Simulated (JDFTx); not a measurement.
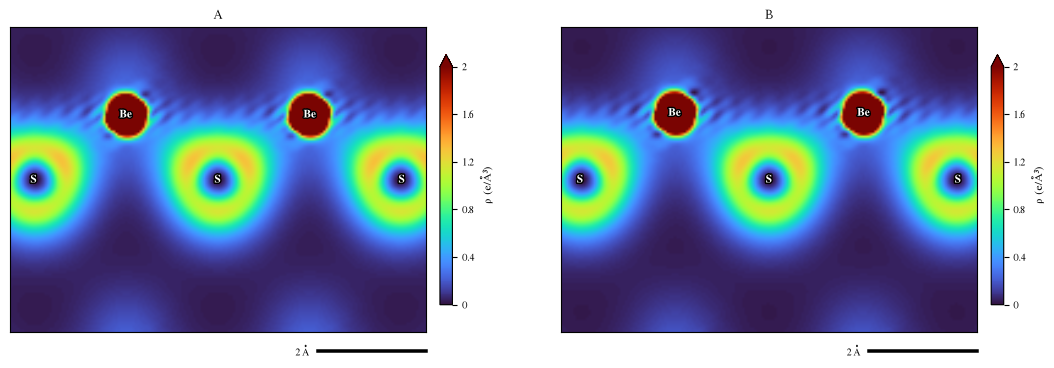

BeS. The valence electron density of two cells that differ in size, on the (011̄) plane of each (indices in the axes of the calculation cell), at one length scale and on one colour scale: B has 15.1 Å³ an atom and A 14.0.

The calculation used JDFTx, Kohn-Sham DFT of a periodic cell, PBEsol, PseudoDojo-SR-PBEsol-0.4.1-standard.

The larger cell:

```
S Be
1.0
     0.00000    2.47256    2.47256
     2.47256    0.00000    2.47256
     2.47256    2.47256    0.00000
S Be
1 1
Direct
  0.75000 0.75000 0.75000
  0.00000 0.00000 0.00000
```

The smaller cell: a = 3.406 Å, b = 3.406 Å, c = 3.406 Å, α = 60.00°, β = 60.00°, γ = 60.00°.

> What does the compression do to the bonding and the properties?

From the larger cell to the smaller, Be–S goes from 2.14 to 2.09 Å, and the density at its midpoint from 0.63 to 0.68 e/Å³; the pressure goes from −6 to 1.4 GPa; the Kohn–Sham gap goes from 3.1 eV to 3.0 eV.

Cost: of two timed runs behind this (PBEsol equation of state; inputs of 2 atoms), the shorter took 44 s of wall time and the longer 45 s, on one thread of Arm Neoverse V2. Launch command: `jdftx -c 1 -i BeS.in -o BeS.out`. The hosts were shared, so the times are rough.
